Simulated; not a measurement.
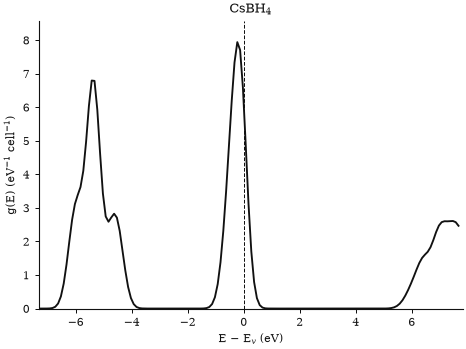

Density of states. Energies are counted from the top of the valence band. The DOS curve is built from the levels of the k mesh with Gaussians 0.55 eV wide, which also blur the band edges; ripples of that width can come from the mesh.

Calculation on CsBH₄, space group F-43m (No. 216), 6 atoms in the primitive cell, relaxed with r2SCAN; cubic a = 7.335 Å.

PBE, built-in PAW set, no spin polarisation, no spin-orbit coupling, 6×6×6 k mesh, 420 eV cutoff.

Is there a gap at the Fermi level, and how wide?

There is a gap; over the k points computed it is 5.70 eV (direct to within 0.02 eV).

LDA, GGA and most meta-GGA functionals understate gaps. The cell comes from a database of computed structures, and whether it is the stable form of this composition wasn't checked.

Time and hardware: the PBE band structure behind this (6 atoms in its input) took 2.2 s of wall time on 4 threads of Arm Neoverse V1, with a peak memory of 0.38 GiB. The host was shared, so the time is rough. The program was a development build.
